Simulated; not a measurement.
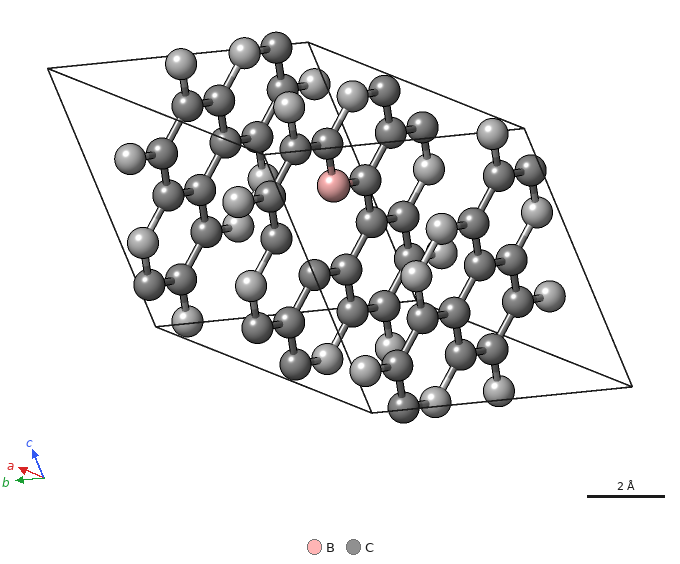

Fig. 1: The input geometry (ball-and-stick view of the cell of the calculation, seen at an oblique angle; neighbours outside the cell are drawn fainter).

**Geometry relaxation of BC$_{30}$ (part 1 of 3)**

The run: geometry relaxation of BC$_{30}$ (defect cell, 31 atoms in the cell). Method and program: DFT PBE+D3(BJ), scalar-relativistic, plane waves, PAW, no spin polarisation.

The structure derives from a Materials Project entry. It belongs to a series of runs on one base structure; here: B on a C site beside a C vacancy, charge +0, atoms relaxed.

### Output
```
Engine: dft, aarch64-unknown-linux-gnu
Pseudopotentials: kind: paw
Pseudopotential: B, paw, valence charge 3, recommended cutoff 420 eV (normal), B.paw
Pseudopotential: C, paw, valence charge 4, recommended cutoff 420 eV (normal), C.paw
Functional definition: PBE
  parameter kappa = 0.804
  parameter beta = 0.06672455060314922
  exchange = pbe_x(kappa = kappa, mu = beta*pi^2/3)
  correlation = pbe_c(beta = beta)
Crystal: 31 atoms, lattice volume = 300.294 Å³
Basis set: ecut = 420 eV, 5865 PW (Γ), exchange–correlation on 96×100×100 points (8 copies of the dense FFT grid, shifted against one another)
Bands: 93, of which v1, the nominal top of the filled ones, is band 62 counted from 1 (61 counted from 0)
Symmetry: 4 space group operations
Space group: Imm2 (ITA 44), of the structure as read, at distance tolerance 6.7e-5 Å
k-points: 18 of 64 (time reversal used)
Non-local potential: B, projectors of the file, l = 0: 2, l = 1: 2, l = 2: 1
Non-local potential: C, projectors of the file, l = 0: 2, l = 1: 2, l = 2: 1
PAW form: soft (Blöchl's): semilocal exchange-correlation on the pseudo side does not see the compensation charge
PAW one-centre angular grid: B, 110 points (default); XC on 64 Gauss nodes
PAW one-centre angular grid: C, 110 points (default); XC on 64 Gauss nodes
Initial density: superposition of atomic densities (neutral atoms: chi_scale 0, normalization atom), corrected by the library's trained network
Initial wavefunctions: pseudopotential atomic-orbital guess
Functional: x = pbe(κ = 0.804, μ = 0.2195149727645171), c = pbe(β = 0.06672455060314922)
SCF iter   1: F=—  HF=-7681.518129 eV  |F-HF|=—  |Δ(HF+E_count)|=         —  Δρ=9.42e-3  dr2=5.13e-1  ethr=1.77e-3  ⟨swp⟩=9.8  Hψ=9431  notcnv=0  defer=225
preconditioner: auto → LDOS  [metal: Δε(μ)=0.076 eV  Ē_g=14.903 eV  σ=0.100 eV  W_gap=0.37  n_scr=66 (ndim 8)  ℏωp=23.8 eV  f_vac=0.044  D(μ)=4.75/eV (n_scr^D=16)  β→1.0]
SCF iter   2: F=—  HF=-7681.495728 eV  |F-HF|=—  |Δ(HF+E_count)|=   2.24e-2  Δρ=1.01e-2  dr2=3.27e-1  ethr=4.17e-4  ⟨swp⟩=2.1  Hψ=2352  notcnv=0  defer=384
SCF iter   3: F=—  HF=-7681.461264 eV  |F-HF|=—  |Δ(HF+E_count)|=   3.45e-2  Δρ=1.03e-3  dr2=2.78e-3  ethr=2.66e-4  ⟨swp⟩=1.8  Hψ=1403  notcnv=0  defer=384
SCF iter   4: F=—  HF=-7681.460676 eV  |F-HF|=—  |Δ(HF+E_count)|=   5.88e-4  Δρ=6.84e-4  dr2=1.37e-3  ethr=2.26e-6  ⟨swp⟩=2.0  Hψ=2436  notcnv=0  defer=366
SCF iter   5: F=—  HF=-7681.460461 eV  |F-HF|=—  |Δ(HF+E_count)|=   2.14e-4  Δρ=2.40e-4  dr2=2.16e-4  ethr=1.12e-6  ⟨swp⟩=2.0  Hψ=2211  notcnv=0  defer=366
SCF iter   6: F=—  HF=-7681.460463 eV  |F-HF|=—  |Δ(HF+E_count)|=   1.78e-6  Δρ=1.03e-4  dr2=4.81e-5  ethr=1.76e-7  ⟨swp⟩=2.5  Hψ=2264  notcnv=0  defer=352
SCF iter   7: F=—  HF=-7681.460464 eV  |F-HF|=—  |Δ(HF+E_count)|=   8.13e-7  Δρ=4.38e-5  dr2=1.06e-5  ethr=3.91e-8  ⟨swp⟩=2.1  Hψ=2182  notcnv=0  defer=337
SCF iter   8: F=-7681.460461 eV  HF=-7681.460463 eV  |F-HF|=1.78e-6  |Δ(HF+E_count)|=   1.00e-6  Δρ=2.24e-5  dr2=2.56e-6  ethr=8.13e-9  ⟨swp⟩=25.1  Hψ=18616  notcnv=0
SCF 1 converged in 8 iterations: F = -7681.460461 eV  dr2 = 2.56e-6
  greatest PAW one-centre occupation: 0.683 electrons in one spin orbital (limit 2), on the C atom at site 27 (counted from 0), in its partial waves of l = 0
relax step   1: F+E_penalty+E_count = -7681.46046120 eV  Δ(F+E_penalty+E_count) = +0.000e0 eV  max|allowed force component| = 2.662e0 eV/Å  Δτ_max = 0.0000 Å  (8 SCF iters, dr2 threshold 1.00e-5 eV, accepted)
Initial density: handed on by an earlier stage of this run
Initial wavefunctions: those handed on with the density
iter 1 solved again at ethr=9.26e-5 eV; its pass at ethr=3.10e-3 eV (dr2=1.14e-1 eV) is discarded
SCF iter   1: F=—  HF=-7681.782895 eV  |F-HF|=—  |Δ(HF+E_count)|=         —  Δρ=6.20e-3  dr2=1.13e-1  ethr=9.26e-5  ⟨swp⟩=2.0  Hψ=4663  notcnv=0  defer=402
preconditioner: auto → LDOS  [metal: Δε(μ)=0.016 eV  Ē_g=14.863 eV  σ=0.100 eV  W_gap=0.09  n_scr=66 (ndim 8)  ℏωp=23.8 eV  f_vac=0.049  D(μ)=7.94/eV (n_scr^D=58)  β→1.0]
SCF iter   2: F=—  HF=-7681.758215 eV  |F-HF|=—  |Δ(HF+E_count)|=   2.47e-2  Δρ=2.32e-3  dr2=1.78e-2  ethr=9.20e-5  ⟨swp⟩=2.3  Hψ=2286  notcnv=0  defer=402
SCF iter   3: F=—  HF=-7681.752841 eV  |F-HF|=—  |Δ(HF+E_count)|=   5.37e-3  Δρ=6.42e-4  dr2=1.78e-3  ethr=1.45e-5  ⟨swp⟩=2.2  Hψ=2204  notcnv=0  defer=402
SCF iter   4: F=—  HF=-7681.752506 eV  |F-HF|=—  |Δ(HF+E_count)|=   3.35e-4  Δρ=2.82e-4  dr2=4.10e-4  ethr=1.45e-6  ⟨swp⟩=2.0  Hψ=2386  notcnv=0  defer=402
SCF iter   5: F=—  HF=-7681.752461 eV  |F-HF|=—  |Δ(HF+E_count)|=   4.45e-5  Δρ=1.41e-4  dr2=9.83e-5  ethr=8.13e-8  ⟨swp⟩=19.8  Hψ=16842  notcnv=0
SCF iter   6: F=-7681.752436 eV  HF=-7681.752451 eV  |F-HF|=1.42e-5  |Δ(HF+E_count)|=   1.06e-5  Δρ=6.66e-5  dr2=2.02e-5  ethr=7.99e-8  ⟨swp⟩=14.1  Hψ=15652  notcnv=0
SCF 2 converged in 6 iterations: F = -7681.752436 eV  dr2 = 2.02e-5
  greatest PAW one-centre occupation: 0.679 electrons in one spin orbital (limit 2), on the C atom at site 5 (counted from 0), in its partial waves of l = 0
relax step   2: F+E_penalty+E_count = -7681.75243648 eV  Δ(F+E_penalty+E_count) = -2.920e-1 eV  max|allowed force component| = 1.179e0 eV/Å  Δτ_max = 0.0444 Å  (6 SCF iters, dr2 threshold 1.00e-4 eV, accepted)
SCF iter   1: F=—  HF=-7681.858713 eV  |F-HF|=—  |Δ(HF+E_count)|=         —  Δρ=5.29e-3  dr2=1.01e-1  ethr=6.22e-4  ⟨swp⟩=3.0  Hψ=3262  notcnv=0  defer=404
preconditioner: auto → LDOS  [metal: Δε(μ)=0.020 eV  Ē_g=14.861 eV  σ=0.100 eV  W_gap=0.11  n_scr=66 (ndim 8)  ℏωp=23.8 eV  f_vac=0.048  D(μ)=8.16/eV (n_scr^D=58)  β→1.0]
SCF iter   2: F=—  HF=-7681.840585 eV  |F-HF|=—  |Δ(HF+E_count)|=   1.81e-2  Δρ=1.98e-3  dr2=1.18e-2  ethr=8.17e-5  ⟨swp⟩=2.0  Hψ=2729  notcnv=0  defer=404
SCF iter   3: F=—  HF=-7681.837853 eV  |F-HF|=—  |Δ(HF+E_count)|=   2.73e-3  Δρ=9.34e-4  dr2=4.46e-3  ethr=9.61e-6  ⟨swp⟩=2.0  Hψ=2245  notcnv=0  defer=404
SCF iter   4: F=—  HF=-7681.837429 eV  |F-HF|=—  |Δ(HF+E_count)|=   4.23e-4  Δρ=5.08e-4  dr2=1.45e-3  ethr=3.63e-6  ⟨swp⟩=2.2  Hψ=2296  notcnv=0  defer=404
SCF iter   5: F=—  HF=-7681.837282 eV  |F-HF|=—  |Δ(HF+E_count)|=   1.48e-4  Δρ=2.08e-4  dr2=2.16e-4  ethr=1.18e-6  ⟨swp⟩=2.7  Hψ=2151  notcnv=0  defer=404
SCF iter   6: F=-7681.837236 eV  HF=-7681.837257 eV  |F-HF|=2.13e-5  |Δ(HF+E_count)|=   2.49e-5  Δρ=7.80e-5  dr2=2.78e-5  ethr=7.06e-8  ⟨swp⟩=19.7  Hψ=16978  notcnv=0
SCF 3 converged in 6 iterations: F = -7681.837236 eV  dr2 = 2.78e-5
  greatest PAW one-centre occupation: 0.682 electrons in one spin orbital (limit 2), on the C atom at site 12 (counted from 0), in its partial waves of l = 0
relax step   3: F+E_penalty+E_count = -7681.83723569 eV  Δ(F+E_penalty+E_count) = -8.480e-2 eV  max|allowed force component| = 4.733e-1 eV/Å  Δτ_max = 0.0546 Å  (6 SCF iters, dr2 threshold 8.69e-5 eV, accepted)
SCF iter   1: F=—  HF=-7681.863843 eV  |F-HF|=—  |Δ(HF+E_count)|=         —  Δρ=3.95e-3  dr2=5.50e-2  ethr=6.29e-4  ⟨swp⟩=3.0  Hψ=3252  notcnv=0  defer=398
preconditioner: auto → LDOS  [metal: Δε(μ)=0.006 eV  Ē_g=14.852 eV  σ=0.100 eV  W_gap=0.03  n_scr=66 (ndim 8)  ℏωp=23.8 eV  f_vac=0.048  D(μ)=8.52/eV (n_scr^D=58)  β→1.0]
SCF iter   2: F=—  HF=-7681.854745 eV  |F-HF|=—  |Δ(HF+E_count)|=   9.10e-3  Δρ=1.69e-3  dr2=1.21e-2  ethr=4.47e-5  ⟨swp⟩=2.4  Hψ=2620  notcnv=0  defer=396
SCF iter   3: F=—  HF=-7681.853718 eV  |F-HF|=—  |Δ(HF+E_count)|=   1.03e-3  Δρ=7.88e-4  dr2=3.17e-3  ethr=9.86e-6  ⟨swp⟩=2.0  Hψ=2025  notcnv=0  defer=396
SCF iter   4: F=—  HF=-7681.853385 eV  |F-HF|=—  |Δ(HF+E_count)|=   3.33e-4  Δρ=4.10e-4  dr2=6.95e-4  ethr=2.58e-6  ⟨swp⟩=2.0  Hψ=2151  notcnv=0  defer=396
SCF iter   5: F=—  HF=-7681.853281 eV  |F-HF|=—  |Δ(HF+E_count)|=   1.04e-4  Δρ=1.65e-4  dr2=1.41e-4  ethr=5.65e-7  ⟨swp⟩=2.0  Hψ=2167  notcnv=0  defer=396
SCF iter   6: F=-7681.853251 eV  HF=-7681.853265 eV  |F-HF|=1.40e-5  |Δ(HF+E_count)|=   1.58e-5  Δρ=6.05e-5  dr2=1.84e-5  ethr=2.94e-8  ⟨swp⟩=19.2  Hψ=16816  notcnv=0
SCF 4 converged in 6 iterations: F = -7681.853251 eV  dr2 = 1.84e-5
relax step   4: F+E_penalty+E_count = -7681.85325114 eV  Δ(F+E_penalty+E_count) = -1.602e-2 eV  max|allowed force component| = 1.322e-1 eV/Å  Δτ_max = 0.0586 Å  (6 SCF iters, dr2 threshold 3.61e-5 eV, accepted)
SCF iter   1: F=—  HF=-7681.856321 eV  |F-HF|=—  |Δ(HF+E_count)|=         —  Δρ=1.46e-3  dr2=7.21e-3  ethr=3.89e-5  ⟨swp⟩=2.0  Hψ=3111  notcnv=0  defer=252
preconditioner: auto → LDOS  [metal: Δε(μ)=0.012 eV  Ē_g=14.857 eV  σ=0.100 eV  W_gap=0.07  n_scr=66 (ndim 8)  ℏωp=23.8 eV  f_vac=0.048  D(μ)=8.44/eV (n_scr^D=58)  β→1.0]
SCF iter   2: F=—  HF=-7681.855416 eV  |F-HF|=—  |Δ(HF+E_count)|=   9.05e-4  Δρ=5.67e-4  dr2=1.57e-3  ethr=5.87e-6  ⟨swp⟩=2.7  Hψ=2614  notcnv=0  defer=256
SCF iter   3: F=—  HF=-7681.855295 eV  |F-HF|=—  |Δ(HF+E_count)|=   1.21e-4  Δρ=2.53e-4  dr2=3.00e-4  ethr=1.28e-6  ⟨swp⟩=2.0  Hψ=1992  notcnv=0  defer=256
SCF iter   4: F=—  HF=-7681.855092 eV  |F-HF|=—  |Δ(HF+E_count)|=   2.03e-4  Δρ=1.47e-4  dr2=9.91e-5  ethr=2.44e-7  ⟨swp⟩=2.0  Hψ=2205  notcnv=0  defer=256
SCF iter   5: F=—  HF=-7681.855078 eV  |F-HF|=—  |Δ(HF+E_count)|=   1.42e-5  Δρ=5.57e-5  dr2=1.46e-5  ethr=8.05e-8  ⟨swp⟩=2.0  Hψ=2061  notcnv=0  defer=256
SCF iter   6: F=—  HF=-7681.855076 eV  |F-HF|=—  |Δ(HF+E_count)|=   1.86e-6  Δρ=2.42e-5  dr2=2.97e-6  ethr=1.18e-8  ⟨swp⟩=2.0  Hψ=1946  notcnv=0  defer=256
SCF iter   7: F=-7681.855075 eV  HF=-7681.855075 eV  |F-HF|=3.23e-7  |Δ(HF+E_count)|=   3.90e-7  Δρ=9.40e-6  dr2=4.23e-7  ethr=1.11e-9  ⟨swp⟩=18.3  Hψ=13816  notcnv=0
SCF 5 converged in 7 iterations: F = -7681.855075 eV  dr2 = 4.23e-7
relax step   5: F+E_penalty+E_count = -7681.85507515 eV  Δ(F+E_penalty+E_count) = -1.824e-3 eV  max|allowed force component| = 5.044e-2 eV/Å  Δτ_max = 0.0092 Å  (7 SCF iters, dr2 threshold 1.37e-6 eV, accepted)
SCF iter   1: F=—  HF=-7681.855470 eV  |F-HF|=—  |Δ(HF+E_count)|=         —  Δρ=3.19e-4  dr2=3.30e-4  ethr=3.72e-6  ⟨swp⟩=2.4  Hψ=3066  notcnv=0
preconditioner: auto → LDOS  [metal: Δε(μ)=0.022 eV  Ē_g=14.858 eV  σ=0.100 eV  W_gap=0.12  n_scr=66 (ndim 8)  ℏωp=23.8 eV  f_vac=0.048  D(μ)=8.29/eV (n_scr^D=58)  β→1.0]
SCF iter   2: F=—  HF=-7681.855416 eV  |F-HF|=—  |Δ(HF+E_count)|=   5.46e-5  Δρ=1.47e-4  dr2=7.10e-5  ethr=2.68e-7  ⟨swp⟩=2.0  Hψ=2738  notcnv=0
SCF iter   3: F=—  HF=-7681.855233 eV  |F-HF|=—  |Δ(HF+E_count)|=   1.82e-4  Δρ=6.07e-5  dr2=1.84e-5  ethr=5.77e-8  ⟨swp⟩=2.0  Hψ=2302  notcnv=0
SCF iter   4: F=—  HF=-7681.855230 eV  |F-HF|=—  |Δ(HF+E_count)|=   2.72e-6  Δρ=2.91e-5  dr2=5.35e-6  ethr=1.50e-8  ⟨swp⟩=2.0  Hψ=2063  notcnv=0
SCF iter   5: F=—  HF=-7681.855230 eV  |F-HF|=—  |Δ(HF+E_count)|=   7.16e-7  Δρ=1.28e-5  dr2=1.06e-6  ethr=4.35e-9  ⟨swp⟩=2.8  Hψ=2130  notcnv=0
SCF iter   6: F=—  HF=-7681.855230 eV  |F-HF|=—  |Δ(HF+E_count)|=   1.34e-7  Δρ=5.72e-6  dr2=1.47e-7  ethr=8.60e-10  ⟨swp⟩=2.3  Hψ=2037  notcnv=0
SCF iter   7: F=-7681.855230 eV  HF=-7681.855230 eV  |F-HF|=1.28e-8  |Δ(HF+E_count)|=   1.96e-8  Δρ=2.16e-6  dr2=1.92e-8  ethr=8.13e-11  ⟨swp⟩=14.7  Hψ=11657  notcnv=0
SCF 6 converged in 7 iterations: F = -7681.855230 eV  dr2 = 1.92e-8
relax step   6: F+E_penalty+E_count = -7681.85522951 eV  Δ(F+E_penalty+E_count) = -1.544e-4 eV  max|allowed force component| = 1.170e-2 eV/Å  Δτ_max = 0.0018 Å  (7 SCF iters, accepted)
```

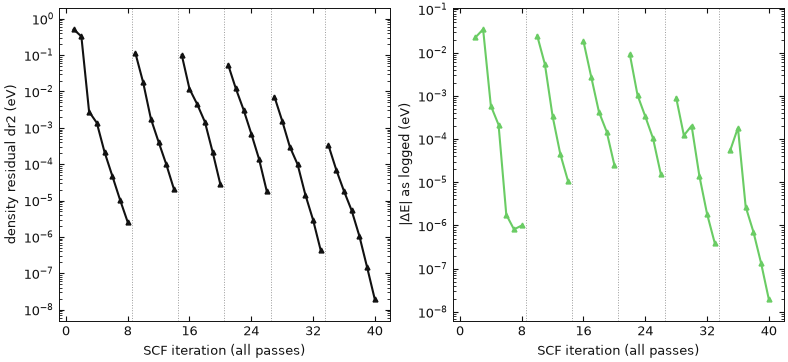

Fig. 2: Convergence of the self-consistent field: density residual dr2 and size of the energy change against the SCF iteration. The dotted lines part the SCF passes of the relaxation: geometry steps, rejected trials and re-solves on a re-selected basis. The 6 passes take 6 to 8 iterations each, 40 in all.

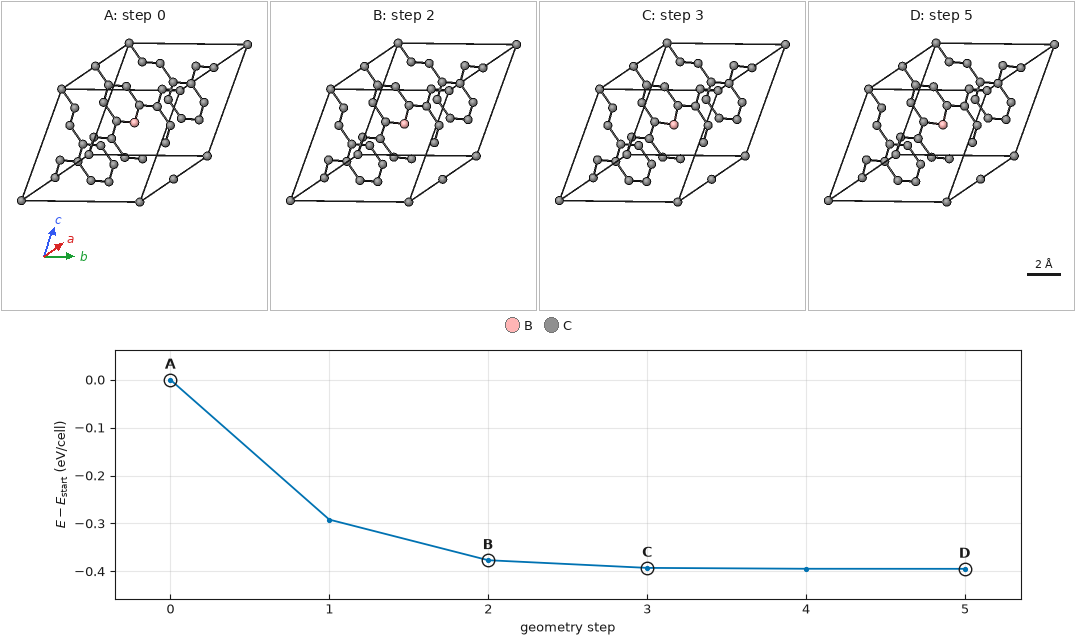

Fig. 3: Frames of the relaxation (ball-and-stick view of the cell of the calculation (origin shifted), seen at an oblique angle) above the curves, on which the letters mark them (the first geometry is step 0 here and step 1 in the log).

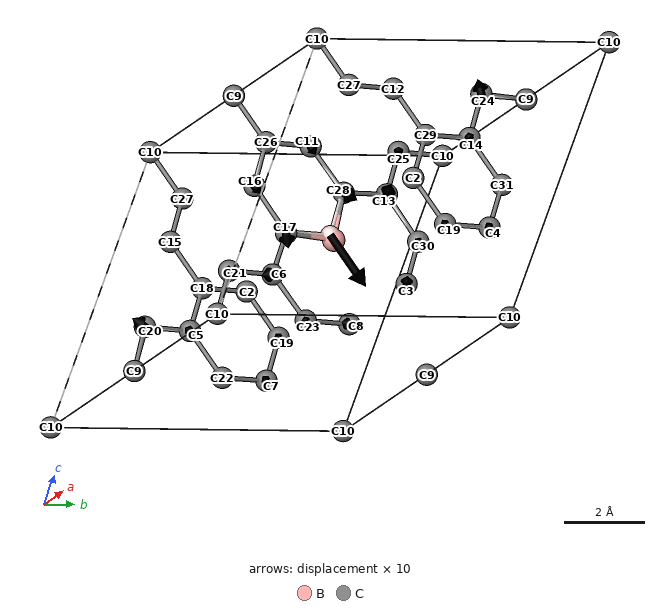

Fig. 4: Start (faint) and end (solid) with the displacements as black arrows, magnified 10 times (ball-and-stick view of the cell of the calculation (origin shifted), seen at an oblique angle). B1 moves most: 0.16 Å. By element the largest moves are B 0.16 Å, C 0.05 Å. The cell doesn't change. Among the contacts that change: B1–C17 1.423 → 1.510 Å, C14–C24 1.423 → 1.447 Å, C13–C25 1.423 → 1.399 Å, C14–C31 1.423 → 1.435 Å. Among the angles that change: C17–B1–C28 120.0° → 113.2°, C20–C9–C24 120.0° → 115.7°, C3–C20–C9 120.0° → 123.9°. After 5 geometry steps the energy has fallen by 0.395 eV per cell of the calculation. Largest force component: 2.7 eV/Å at the start, 0.012 eV/Å at the end. (Atoms are counted from 1 in the order of the input.)

```
SCF converged after 7 iterations
Free energy (F): -7681.855230 eV
Harris-Foulkes:  -7681.855230 eV  (|F-HF|=1.28e-8)
Internal energy: -7681.813759 eV  (E = F + TS)
E sigma→0 (E₀):  -7681.834494 eV
Entropy (-TS):   -0.041471 eV (-1.338 meV/atom)
Fermi energy:    5.886052 eV
--- Per-component energies (eV) ---
  E_band       = -364.398855
  E_kinetic    = 2758.645657
  E_local      = -5236.102755  (includes V_loc(G=0)·N_el)
  E_nonlocal   = 831.133965
  E_hartree    = 1649.815482
  E_xc         = -1465.889888
  E_vxc        = -1812.638856  (∫ρ·V_xc dr)
  E_paw        = -3057.550101  (= ΣΔE_a)
  E_vpaw       = -205.066368  (= ΣTr[D̂ρ^β])
  E_aug_tail   = 0.000226  (compensation charges beyond the density's cutoff)
  E_ewald      = -3157.373793
  E_disp       = -4.492551  (pairwise vdW)
  E_smearing   = -0.041471  (= −TS)
  E_closure    = -0.000000  (closes the sum)
  Σ components = -7681.855230   (vs F -7681.855230, Δ=0.00e0)
--- Forces (eV/Å), atoms counted from 1 ---
  atom   1  B     -0.00000000    -0.00338464     0.00000000
  atom   2  C      0.00000000     0.00030646     0.00000000
  atom   3  C     -0.00386779    -0.00733480     0.00000000
  atom   4  C     -0.00102286     0.00097662     0.00000000
  atom   5  C      0.00381302    -0.00399873     0.00000000
  atom   6  C     -0.01169890     0.00440658     0.00000000
  atom   7  C      0.00102286     0.00097662     0.00000000
  atom   8  C      0.00386779    -0.00733480     0.00000000
  atom   9  C     -0.00000000    -0.00071137     0.00000000
  atom  10  C      0.00000000     0.00642257     0.00000000
  atom  11  C      0.00453296     0.00706686     0.00000000
  atom  12  C     -0.00344035    -0.00820787     0.00000000
  atom  13  C      0.01169890     0.00440658     0.00000000
  atom  14  C     -0.00381302    -0.00399873     0.00000000
  atom  15  C      0.00344035    -0.00820787     0.00000000
  atom  16  C     -0.00453296     0.00706686    -0.00000000
  atom  17  C      0.00126471     0.00731379     0.00000000
  atom  18  C      0.00092056     0.00076139     0.00000000
  atom  19  C     -0.00000000    -0.00146732     0.00000000
  atom  20  C     -0.00316509    -0.00221113     0.00000000
  atom  21  C      0.00170236    -0.00030498     0.00000000
  atom  22  C      0.00132660     0.00222430     0.00000000
  atom  23  C     -0.00735354     0.00009897     0.00000000
  atom  24  C      0.00316509    -0.00221113     0.00000000
  atom  25  C     -0.00170236    -0.00030498    -0.00000000
  atom  26  C      0.00000000     0.00688647     0.00000000
  atom  27  C     -0.00000000    -0.00966334     0.00000000
  atom  28  C     -0.00126471     0.00731379    -0.00000000
  atom  29  C     -0.00092056     0.00076139     0.00000000
  atom  30  C      0.00735354     0.00009897     0.00000000
  atom  31  C     -0.00132660     0.00222430     0.00000000
  max |Σ_I F_I| component: 2.92e-5 eV/Å
--- Band table (eV; the first three rows and the last of 18) ---
```

A run of the PBE+D3(BJ) relaxation behind this (31 atoms in its input) needed 2.1 min of wall time on 4 threads of Arm Neoverse V1, with a peak memory of 1.1 GiB. Command: `dft run input.yaml --threads 4 --pin off --max-ram 8192MiB --backend cpu --events-out ev --progress --plain --runs-dir out`. The host was shared with other jobs. The program was a development build.
